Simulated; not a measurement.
A Fermi-surface calculation for HgPd (P4/mmm).

The calculation's input:

```yaml
crystal:
  lattice:
    - [3.026, 0.0, 0.0]
    - [0.0, 3.026, 0.0]
    - [0.0, 0.0, 3.702]
  atoms:
    - { symbol: Hg, position: [0.0, 0.0, 0.0] }
    - { symbol: Pd, position: [0.5, 0.5, 0.5] }
basis:
  ecutwfc: 420
kpoints:
  mp_grid: { grid: [14, 14, 10] }
hamiltonian:
  xc: pbe
  pseudopotentials: { kind: paw_fr }
scf:
  occupations: { method: gaussian, width: 0.05 }
output:
  forces: true
  eigenvalues: true
  eigenstates:
    nscf_kmesh: { grid: [20, 20, 18] }
    top_band: c12
    de_dk: true
    localisation: true
  stress: true
checkpoint:
  write: ck
  compress: false
  write_wavefunctions: false
  write_every: 100000
magnetization:
  noncollinear: true
  spin_orbit: true
```

Launched as:

```sh
dft run input.yaml --threads 1 --pin off --max-ram 3072MiB --backend cpu --events-out ev --progress --plain --runs-dir out
```

Computed with DFT PBE, spin-orbit coupling, plane waves, PAW; levels and slopes on a dense k mesh at the converged density. Non-magnetic. With an inversion centre and no moment every band is doubly degenerate; a pair is shown and named once. Mesh 20×20×18, interpolated with the band slopes. Unrelaxed database geometry (residual pressure 7 GPa).

Two doubly degenerate bands cross the Fermi level; this is a three-dimensional metal. The density of states at the Fermi level is 0.50 states/eV per primitive cell. The intraband plasma frequencies along the cartesian axes x, y and z of the cell as given are 5.6, 5.6 and 7.6 eV.

Band pair 37/38: one hole pocket centred at A (15 % of the zone); mean Fermi speed 10 × 10⁵ m/s; weight Pd (66 %) and Hg (34 %).
Band pair 39/40: an open sheet between a empty part that runs through the repeated zones in all directions and a filled one that does so in two.
A pocket cut by a face of the zone is counted once with the part on the opposite face.
Weights are shares of the states' density in the atoms' Voronoi cells.

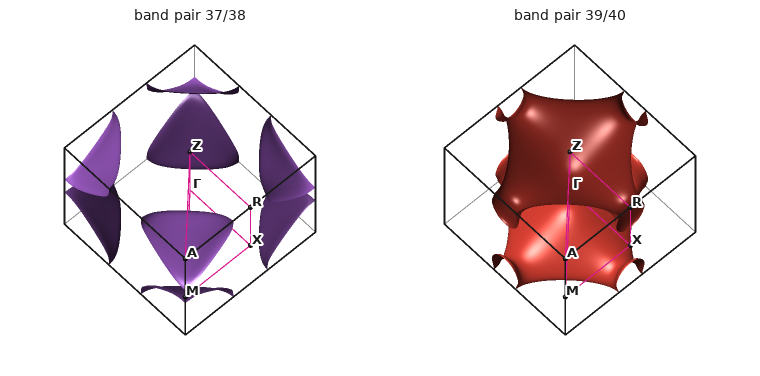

Each panel holds one band. The brighter face of a sheet looks towards empty states.

The mesh is coarse (steps of 0.10 Å⁻¹). Necks and pockets thinner than about two mesh steps aren't resolved, so separate pockets may in truth be joined.

The run (self-consistency and the dense mesh) took 9.2 min on 1 thread of Arm Neoverse N1, with other jobs on the host, peak memory 1.1 GiB.
